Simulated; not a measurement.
## Geometry relaxation, with input and output: Ga8N7 (charge +1) (part 2 of 2)

Continued. System: Ga8N7 (defect cell, 15 atoms in the cell, total charge +1). Method: DFT PBE, scalar-relativistic, plane waves, PAW, no spin polarisation; cutoff 420 eV, 1×1×1 k-mesh, Gaussian smearing of 0.01 eV. The structure derives from a Materials Project entry. It belongs to a series of runs on one base structure; here: N vacancy (site b), charge +1, atoms relaxed at the host's cell.

Geometry of the input (Å; fractional positions):
```
0.0000  0.0000  5.2432
3.2184  5.5744  0.0000
-6.4367  -0.0000  0.0000
Ga 0.5187  0.1667  0.3333
Ga 0.4900  0.1649  0.8325
Ga 0.4900  0.6675  0.3351
Ga 0.4900  0.6675  0.8325
Ga 1.0082  0.3366  0.6733
Ga 1.0082  0.3366  0.1634
Ga 0.9910  0.8333  0.6667
Ga 1.0082  0.8267  0.1634
N  0.8679  0.1694  0.8347
N  0.8679  0.6653  0.3306
N  0.8679  0.6653  0.8347
N  0.3846  0.3270  0.6541
N  0.3846  0.3270  0.1730
N  0.3620  0.8333  0.6667
N  0.3846  0.8459  0.1730
```

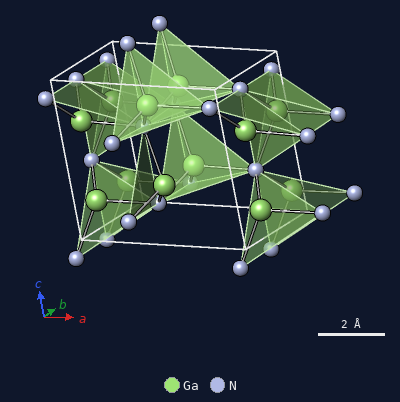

*The geometry at step 4 of the log (polyhedral view of the cell of the calculation, seen slightly off an axis; polyhedra are completed across the faces of the cell).*

## Log, continued
```
SCF iter   1: F=—  HF=-32966.045329 eV  |F-HF|=—  |Δ(HF+E_count)|=         —  Δρ=1.63e-3  dr2=2.92e-3  ethr=2.27e-5  ⟨swp⟩=3.0  Hψ=184  notcnv=0  defer=10
preconditioner: auto → Resta (q_TF=auto, 2.591 Å⁻¹)  ε∞=5.1  [insulator: Δε(μ)=2.822 eV  Ē_g=15.699 eV  σ=0.010 eV  W_gap=1.00  n_scr=58 (ndim 8)  ℏωp=31.8 eV  f_vac=0.015  D(μ)=0.00/eV (n_scr^D=0)  ε∞_Penn≈5.1]
SCF iter   2: F=—  HF=-32966.044585 eV  |F-HF|=—  |Δ(HF+E_count)|=   7.44e-4  Δρ=7.84e-4  dr2=6.85e-4  ethr=2.11e-6  ⟨swp⟩=2.0  Hψ=149  notcnv=0  defer=10
SCF iter   3: F=—  HF=-32966.044447 eV  |F-HF|=—  |Δ(HF+E_count)|=   1.39e-4  Δρ=1.23e-4  dr2=2.27e-5  ethr=4.96e-7  ⟨swp⟩=2.0  Hψ=144  notcnv=0  defer=10
SCF iter   4: F=—  HF=-32966.044471 eV  |F-HF|=—  |Δ(HF+E_count)|=   2.39e-5  Δρ=5.01e-5  dr2=4.29e-6  ethr=1.64e-8  ⟨swp⟩=2.0  Hψ=143  notcnv=0  defer=10
SCF iter   5: F=—  HF=-32966.044471 eV  |F-HF|=—  |Δ(HF+E_count)|=   6.29e-7  Δρ=1.80e-5  dr2=5.78e-7  ethr=3.11e-9  ⟨swp⟩=2.0  Hψ=139  notcnv=0  defer=10
SCF iter   6: F=-32966.044471 eV  HF=-32966.044471 eV  |F-HF|=1.48e-8  |Δ(HF+E_count)|=   4.62e-8  Δρ=5.06e-6  dr2=6.93e-8  ethr=7.25e-11  ⟨swp⟩=11.0  Hψ=367  notcnv=0
SCF 7 converged in 6 iterations: F = -32966.044471 eV  dr2 = 6.93e-8
relax step   7: F+E_penalty+E_count = -32966.04447112 eV  Δ(F+E_penalty+E_count) = -3.483e-3 eV  max|allowed force component| = 4.563e-2 eV/Å  Δτ_max = 0.0120 Å  (6 SCF iters, accepted)
SCF iter   1: F=—  HF=-32966.045194 eV  |F-HF|=—  |Δ(HF+E_count)|=         —  Δρ=1.16e-3  dr2=9.47e-4  ethr=7.63e-6  ⟨swp⟩=3.0  Hψ=182  notcnv=0  defer=10
preconditioner: auto → Resta (q_TF=auto, 2.591 Å⁻¹)  ε∞=5.1  [insulator: Δε(μ)=2.833 eV  Ē_g=15.702 eV  σ=0.010 eV  W_gap=1.00  n_scr=58 (ndim 8)  ℏωp=31.8 eV  f_vac=0.015  D(μ)=0.00/eV (n_scr^D=0)  ε∞_Penn≈5.1]
SCF iter   2: F=—  HF=-32966.044934 eV  |F-HF|=—  |Δ(HF+E_count)|=   2.60e-4  Δρ=5.46e-4  dr2=1.96e-4  ethr=6.86e-7  ⟨swp⟩=2.0  Hψ=146  notcnv=0  defer=10
SCF iter   3: F=—  HF=-32966.044895 eV  |F-HF|=—  |Δ(HF+E_count)|=   3.91e-5  Δρ=7.77e-5  dr2=9.29e-6  ethr=1.42e-7  ⟨swp⟩=2.0  Hψ=141  notcnv=0  defer=10
SCF iter   4: F=—  HF=-32966.044947 eV  |F-HF|=—  |Δ(HF+E_count)|=   5.26e-5  Δρ=2.78e-5  dr2=1.71e-6  ethr=6.73e-9  ⟨swp⟩=2.0  Hψ=142  notcnv=0  defer=10
SCF iter   5: F=—  HF=-32966.044948 eV  |F-HF|=—  |Δ(HF+E_count)|=   6.20e-7  Δρ=1.79e-5  dr2=5.36e-7  ethr=1.24e-9  ⟨swp⟩=2.0  Hψ=142  notcnv=0  defer=10
SCF iter   6: F=-32966.044948 eV  HF=-32966.044948 eV  |F-HF|=7.33e-9  |Δ(HF+E_count)|=   2.41e-7  Δρ=3.75e-6  dr2=3.97e-8  ethr=7.25e-11  ⟨swp⟩=8.0  Hψ=406  notcnv=0
SCF 8 converged in 6 iterations: F = -32966.044948 eV  dr2 = 3.97e-8
relax step   8: F+E_penalty+E_count = -32966.04494766 eV  Δ(F+E_penalty+E_count) = -4.765e-4 eV  max|allowed force component| = 3.005e-3 eV/Å  Δτ_max = 0.0101 Å  (6 SCF iters, accepted)
SCF converged after 6 iterations
Free energy (F): -32966.044948 eV
Harris-Foulkes:  -32966.044948 eV  (|F-HF|=7.33e-9)
Internal energy: -32966.044948 eV  (E = F + TS)
E sigma→0 (E₀):  -32966.044948 eV
Fermi energy:    10.154249 eV
--- Per-component energies (eV) ---
  E_band       = -174.229389
  E_kinetic    = 1822.082955
  E_local      = -15903.149829  (includes V_loc(G=0)·N_el)
  E_nonlocal   = 3741.034526
  E_hartree    = 7309.668821
  E_xc         = -953.895972
  E_vxc        = -975.017166  (∫ρ·V_xc dr)
  E_paw        = -16833.611091  (= ΣΔE_a)
  E_vpaw       = -3478.519385  (= ΣTr[D̂ρ^β])
  E_aug_tail   = 0.000317  (compensation charges beyond the density's cutoff)
  E_ewald      = -12148.174675
  E_smearing   = -0.000000  (= −TS)
  E_closure    = -0.000000  (closes the sum)
  E_deformation_potential = 16.899384  (in the stress; not in F)
  Σ components = -32966.044948   (vs F -32966.044948, Δ=0.00e0)
--- Forces (eV/Å), atoms counted from 1 ---
  atom   1  Ga    -0.00000000     0.00000000    -0.00126015
  atom   2  Ga    -0.00000000     0.00096717    -0.00008295
  atom   3  Ga     0.00083760    -0.00048359    -0.00008295
  atom   4  Ga    -0.00083760    -0.00048359    -0.00008295
  atom   5  Ga    -0.00091087     0.00052589     0.00047298
  atom   6  Ga     0.00091087     0.00052589     0.00047298
  atom   7  Ga     0.00000000    -0.00000000     0.00003526
  atom   8  Ga     0.00000000    -0.00105178     0.00047298
  atom   9  N     -0.00000000     0.00300482    -0.00005507
  atom  10  N      0.00260225    -0.00150241    -0.00005507
  atom  11  N     -0.00260225    -0.00150241    -0.00005507
  atom  12  N     -0.00177113     0.00102256    -0.00056633
  atom  13  N      0.00177113     0.00102256    -0.00056633
  atom  14  N      0.00000000     0.00000000     0.00204824
  atom  15  N      0.00000000    -0.00204512    -0.00056633
  max |Σ_I F_I| component: 1.29e-4 eV/Å
--- Charged-cell corrections in eV (Makov–Payne, q = +1.000 e, ε = [10.493, 10.493, 11.688]) ---
  F (periodic)     = -32966.044948  (uncorrected; the corrections below are reported, never added to it)
  E_corr1          = +0.326756  (monopole, q²α_M/2ε̄L, of the cell on which ε is isotropic)
  F Makov-Payne    = -32965.718191  (F + E_corr1; no measured alignment; for a localised charge, not one spread in a band: unchecked)
  no potential alignment in this run, which stands beside a crystal: run the host's input off dft write-host-input, and read the two finished runs by dft place-levels (neither reads a slab, a wire or a sheet, whose cell leaves a vacuum)
--- Band table (eV) ---
  k-point 0: bands = ["-6.6774", "-6.0908", "-6.0908", "-6.0851", "-5.9520", "-5.9520", "-5.9082", "-4.7789", "-4.7789", "-4.7779", "-4.7285", "-4.7285", "-4.7183", "-4.6980", "-4.6980", "-4.6827", "-4.6780", "-4.6327", "-4.6327", "-4.6170", "-4.5795", "-4.5795", "-4.5669", "-4.5515", "-4.5515", "-4.5221", "-4.5221", "-4.4449", "-4.4449", "-4.4329", "-4.4007", "-4.3921", "-4.3921", "-4.3592", "-4.3450", "-4.3450", "-4.3138", "-4.3138", "-4.2785", "-4.2785", "-4.2367", "-3.1544", "-3.1544", "-3.1227", "-2.6977", "-2.6019", "-2.6019", "2.2501", "2.4229", "2.9586", "2.9586", "3.4334", "4.0983", "4.0983", "4.8956", "4.8956", "5.6150", "6.2863", "6.5238", "6.7458", "6.7458", "6.8367", "6.8367", "7.9355", "7.9355", "7.9493", "8.0773", "8.7382", "8.7382", "11.5703", "12.0828", "12.7892", "12.7892", "13.3440", "13.9635", "13.9635", "14.3287", "14.6671", "14.6671", "15.3541", "15.3541", "15.8551", "17.4834", "18.3648"]
--- Relaxed structure (8 steps of the walk, 6 accepted, 0 SCFs on fresh bases) ---
  F+E_penalty+E_count = -32966.04494766 eV   max|allowed force component| = 3.005e-3 eV/Å
  atoms:
    - { symbol: Ga, position: [0.5047728407672842, 0.1666666666666667, 0.3333333333333335] }
    - { symbol: Ga, position: [0.49590282040976796, 0.16480992095701216, 0.8324049604785061] }
    - { symbol: Ga, position: [0.49590282040976796, 0.6675950395214941, 0.3351900790429879] }
    - { symbol: Ga, position: [0.49590282040976796, 0.6675950395214941, 0.8324049604785062] }
    - { symbol: Ga, position: [0.9996624084257683, 0.33201785297703806, 0.6640357059540762] }
    - { symbol: Ga, position: [0.9996624084257683, 0.33201785297703806, 0.16798214702296196] }
    - { symbol: Ga, position: [1.0016343939940047, 0.8333333333333336, 0.6666666666666667] }
    - { symbol: Ga, position: [0.9996624084257683, 0.835964294045924, 0.16798214702296196] }
    - { symbol: N, position: [0.8738397506037792, 0.16889823068366092, 0.8344491153418303] }
    - { symbol: N, position: [0.8738397506037792, 0.6655508846581696, 0.3311017693163391] }
    - { symbol: N, position: [0.8738397506037792, 0.6655508846581696, 0.8344491153418304] }
    - { symbol: N, position: [0.3782229184689718, 0.3278753795053069, 0.6557507590106139] }
    - { symbol: N, position: [0.3782229184689718, 0.32787537950530693, 0.17212462049469315] }
    - { symbol: N, position: [0.37484393481385164, 0.8333333333333336, 0.6666666666666667] }
    - { symbol: N, position: [0.3782229184689718, 0.8442492409893863, 0.17212462049469315] }
```

## Trajectory as extended XYZ (Å, eV, eV/Å), 8 frames, from step=1 to step=8
```
15
Lattice="0.0000 0.0000 5.2432 3.2184 5.5744 0.0000 -6.4367 -0.0000 0.0000" Properties=species:S:1:pos:R:3:forces:R:3 step=1 energy=-32965.90756
Ga   -1.6092    0.9291    2.7196    0.0000   0.0000   0.0157
Ga   -4.8276    0.9193    2.5694    0.0000  -0.0958   0.2635
Ga   -0.0085    3.7211    2.5694   -0.0830   0.0479   0.2635
Ga   -3.2099    3.7211    2.5694    0.0830   0.0479   0.2635
Ga   -3.2504    1.8766    5.2863    0.5727  -0.3307  -0.4466
Ga    0.0320    1.8766    5.2863   -0.5727  -0.3307  -0.4466
Ga   -1.6092    4.6453    5.1961    0.0000   0.0000   0.0800
Ga    1.6092    4.6084    5.2863    0.0000   0.6613  -0.4466
N    -4.8276    0.9440    4.5505    0.0000   0.1075   0.2971
N     0.0130    3.7088    4.5505    0.0931  -0.0538   0.2971
N    -3.2313    3.7088    4.5505   -0.0931  -0.0538   0.2971
N    -3.1575    1.8230    2.0168   -0.1071   0.0619  -0.2739
N    -0.0609    1.8230    2.0168    0.1071   0.0619  -0.2739
N    -1.6092    4.6453    1.8980    0.0000   0.0000   0.3840
N     1.6092    4.7156    2.0168    0.0000  -0.1237  -0.2739
15
Lattice="0.0000 0.0000 5.2432 3.2184 5.5744 0.0000 -6.4367 -0.0000 0.0000" Properties=species:S:1:pos:R:3:forces:R:3 step=2 energy=-32966.02220
Ga   -1.6092    0.9291    2.6756    0.0000   0.0000  -0.2361
Ga   -4.8276    0.9291    2.5982    0.0000  -0.2541  -0.0143
Ga    0.0001    3.7162    2.5982   -0.2201   0.1271  -0.0143
Ga   -3.2184    3.7162    2.5982    0.2201   0.1271  -0.0143
Ga   -3.1830    1.8377    5.2388   -0.3198   0.1847   0.0342
Ga   -0.0354    1.8377    5.2388    0.3198   0.1847   0.0342
Ga   -1.6092    4.6453    5.2472    0.0000   0.0000  -0.0007
Ga    1.6092    4.6861    5.2388    0.0000  -0.3693   0.0342
N    -4.8276    0.9446    4.5842    0.0000  -0.0015  -0.0554
N     0.0135    3.7085    4.5842   -0.0013   0.0007  -0.0554
N    -3.2319    3.7085    4.5842    0.0013   0.0007  -0.0554
N    -3.1637    1.8266    1.9799    0.1076  -0.0621   0.0702
N    -0.0546    1.8266    1.9799   -0.1076  -0.0621   0.0702
N    -1.6092    4.6453    1.9563    0.0000   0.0000   0.1334
N     1.6092    4.7084    1.9799    0.0000   0.1243   0.0702
15
Lattice="0.0000 0.0000 5.2432 3.2184 5.5744 0.0000 -6.4367 -0.0000 0.0000" Properties=species:S:1:pos:R:3:forces:R:3 step=3 energy=-32966.04099
Ga   -1.6092    0.9291    2.6687    0.0000   0.0000  -0.1204
Ga   -4.8276    0.9232    2.5958    0.0000  -0.1243   0.0235
Ga   -0.0051    3.7192    2.5958   -0.1077   0.0622   0.0235
Ga   -3.2133    3.7192    2.5958    0.1077   0.0622   0.0235
Ga   -3.2017    1.8485    5.2459   -0.0705   0.0407  -0.0496
Ga   -0.0167    1.8485    5.2459    0.0705   0.0407  -0.0496
Ga   -1.6092    4.6453    5.2445    0.0000   0.0000  -0.0060
Ga    1.6092    4.6646    5.2459    0.0000  -0.0814  -0.0496
N    -4.8276    0.9417    4.5791    0.0000   0.0436   0.0122
N     0.0110    3.7099    4.5791    0.0377  -0.0218   0.0122
N    -3.2293    3.7099    4.5791   -0.0377  -0.0218   0.0122
N    -3.1651    1.8274    1.9849    0.0653  -0.0377   0.0137
N    -0.0532    1.8274    1.9849   -0.0653  -0.0377   0.0137
N    -1.6092    4.6453    1.9525    0.0000   0.0000   0.1267
N     1.6092    4.7068    1.9849    0.0000   0.0754   0.0137
15
Lattice="0.0000 0.0000 5.2432 3.2184 5.5744 0.0000 -6.4367 -0.0000 0.0000" Properties=species:S:1:pos:R:3:forces:R:3 step=4 energy=-32966.04098 accepted=F
Ga   -1.6092    0.9291    2.6441    0.0000   0.0000   0.0848
Ga   -4.8276    0.9182    2.6005    0.0000   0.0383  -0.0176
Ga   -0.0094    3.7217    2.6005    0.0332  -0.0191  -0.0176
Ga   -3.2090    3.7217    2.6005   -0.0332  -0.0191  -0.0176
Ga   -3.2050    1.8504    5.2390    0.0230  -0.0133   0.0553
Ga   -0.0133    1.8504    5.2390   -0.0230  -0.0133   0.0553
Ga   -1.6092    4.6453    5.2522    0.0000   0.0000   0.0006
Ga    1.6092    4.6607    5.2390    0.0000   0.0265   0.0553
N    -4.8276    0.9451    4.5822    0.0000  -0.0839  -0.0089
N     0.0139    3.7083    4.5822   -0.0727   0.0419  -0.0089
N    -3.2322    3.7083    4.5822    0.0727   0.0419  -0.0089
N    -3.1581    1.8233    1.9841   -0.2009   0.1160  -0.0420
N    -0.0603    1.8233    1.9841    0.2009   0.1160  -0.0420
N    -1.6092    4.6453    1.9688    0.0000   0.0000  -0.0457
N     1.6092    4.7149    1.9841    0.0000  -0.2319  -0.0420
15
Lattice="0.0000 0.0000 5.2432 3.2184 5.5744 0.0000 -6.4367 -0.0000 0.0000" Properties=species:S:1:pos:R:3:forces:R:3 step=5 energy=-32966.04099
Ga   -1.6092    0.9291    2.6687    0.0000   0.0000  -0.1203
Ga   -4.8276    0.9232    2.5958    0.0000  -0.1243   0.0236
Ga   -0.0051    3.7192    2.5958   -0.1077   0.0622   0.0236
Ga   -3.2133    3.7192    2.5958    0.1077   0.0622   0.0236
Ga   -3.2017    1.8485    5.2459   -0.0704   0.0406  -0.0496
Ga   -0.0167    1.8485    5.2459    0.0704   0.0406  -0.0496
Ga   -1.6092    4.6453    5.2445    0.0000   0.0000  -0.0060
Ga    1.6092    4.6646    5.2459    0.0000  -0.0813  -0.0496
N    -4.8276    0.9417    4.5791    0.0000   0.0437   0.0122
N     0.0110    3.7099    4.5791    0.0378  -0.0218   0.0122
N    -3.2293    3.7099    4.5791   -0.0378  -0.0218   0.0122
N    -3.1651    1.8274    1.9849    0.0654  -0.0378   0.0137
N    -0.0532    1.8274    1.9849   -0.0654  -0.0378   0.0137
N    -1.6092    4.6453    1.9525    0.0000   0.0000   0.1268
N     1.6092    4.7068    1.9849    0.0000   0.0755   0.0137
15
Lattice="0.0000 0.0000 5.2432 3.2184 5.5744 0.0000 -6.4367 -0.0000 0.0000" Properties=species:S:1:pos:R:3:forces:R:3 step=6 energy=-32966.04097 accepted=F
Ga   -1.6092    0.9291    2.6441    0.0000   0.0000   0.0848
Ga   -4.8276    0.9182    2.6005    0.0000   0.0383  -0.0177
Ga   -0.0094    3.7217    2.6005    0.0332  -0.0191  -0.0177
Ga   -3.2090    3.7217    2.6005   -0.0332  -0.0191  -0.0177
Ga   -3.2050    1.8504    5.2390    0.0229  -0.0132   0.0554
Ga   -0.0133    1.8504    5.2390   -0.0229  -0.0132   0.0554
Ga   -1.6092    4.6453    5.2522    0.0000   0.0000   0.0006
Ga    1.6092    4.6607    5.2390    0.0000   0.0264   0.0554
N    -4.8276    0.9451    4.5822    0.0000  -0.0841  -0.0089
N     0.0139    3.7083    4.5822   -0.0728   0.0420  -0.0089
N    -3.2322    3.7083    4.5822    0.0728   0.0420  -0.0089
N    -3.1581    1.8233    1.9841   -0.2011   0.1161  -0.0420
N    -0.0603    1.8233    1.9841    0.2011   0.1161  -0.0420
N    -1.6092    4.6453    1.9688    0.0000   0.0000  -0.0458
N     1.6092    4.7150    1.9841    0.0000  -0.2323  -0.0420
15
Lattice="0.0000 0.0000 5.2432 3.2184 5.5744 0.0000 -6.4367 -0.0000 0.0000" Properties=species:S:1:pos:R:3:forces:R:3 step=7 energy=-32966.04447
Ga   -1.6092    0.9291    2.6567    0.0000   0.0000  -0.0456
Ga   -4.8276    0.9193    2.5981    0.0000  -0.0177   0.0080
Ga   -0.0084    3.7211    2.5981   -0.0154   0.0089   0.0080
Ga   -3.2100    3.7211    2.5981    0.0154   0.0089   0.0080
Ga   -3.2049    1.8503    5.2432   -0.0127   0.0073  -0.0103
Ga   -0.0135    1.8503    5.2432    0.0127   0.0073  -0.0103
Ga   -1.6092    4.6453    5.2478    0.0000   0.0000   0.0035
Ga    1.6092    4.6609    5.2432    0.0000  -0.0147  -0.0103
N    -4.8276    0.9423    4.5803    0.0000   0.0001   0.0069
N     0.0115    3.7096    4.5803    0.0001   0.0000   0.0069
N    -3.2298    3.7096    4.5803   -0.0001   0.0000   0.0069
N    -3.1645    1.8270    1.9844   -0.0003   0.0002  -0.0045
N    -0.0539    1.8270    1.9844    0.0003   0.0002  -0.0045
N    -1.6092    4.6453    1.9599    0.0000   0.0000   0.0419
N     1.6092    4.7076    1.9844    0.0000  -0.0003  -0.0045
15
Lattice="0.0000 0.0000 5.2432 3.2184 5.5744 0.0000 -6.4367 -0.0000 0.0000" Properties=species:S:1:pos:R:3:forces:R:3 step=8 energy=-32966.04495
Ga   -1.6092    0.9291    2.6466    0.0000   0.0000  -0.0013
Ga   -4.8276    0.9187    2.6001    0.0000   0.0010  -0.0001
Ga   -0.0090    3.7214    2.6001    0.0008  -0.0005  -0.0001
Ga   -3.2094    3.7214    2.6001   -0.0008  -0.0005  -0.0001
Ga   -3.2057    1.8508    5.2414   -0.0009   0.0005   0.0005
Ga   -0.0127    1.8508    5.2414    0.0009   0.0005   0.0005
Ga   -1.6092    4.6453    5.2517    0.0000   0.0000   0.0000
Ga    1.6092    4.6600    5.2414    0.0000  -0.0011   0.0005
N    -4.8276    0.9415    4.5817    0.0000   0.0030  -0.0001
N     0.0108    3.7100    4.5817    0.0026  -0.0015  -0.0001
N    -3.2291    3.7100    4.5817   -0.0026  -0.0015  -0.0001
N    -3.1657    1.8277    1.9831   -0.0018   0.0010  -0.0006
N    -0.0527    1.8277    1.9831    0.0018   0.0010  -0.0006
N    -1.6092    4.6453    1.9654    0.0000   0.0000   0.0020
N     1.6092    4.7062    1.9831    0.0000  -0.0020  -0.0006
```

## Results in brief

```json
{"quantity": "outcome", "value": "converged"}
{"quantity": "electrons treated", "value": "138"}
{"quantity": "free energy", "value": "−32966.0449 eV"}
{"quantity": "Fermi energy", "value": "10.154 eV"}
{"quantity": "gap on the k-point mesh", "value": "2.83 eV"}
{"quantity": "final volume", "value": "188.13 Å³"}
{"quantity": "largest force (length of the vector) at the end", "value": "0.003 eV/Å"}
{"quantity": "hardware", "value": "4 threads of AMD EPYC (Zen 5), 32 GiB of memory available, shared host"}
{"quantity": "wall time", "value": "2.2 s (CPU time 6.5 s)"}
{"quantity": "peak memory", "value": "0.43 GiB"}
```

## Remarks

The k-point mesh is coarse (a preliminary or cheap run), so energies and forces are approximate. The cell is charged and computed with a neutralising background, so its energy and pressure depend on the cell and aren't those of a real crystal. The mesh needn't hold the band edges, so the true gap of this method can differ.
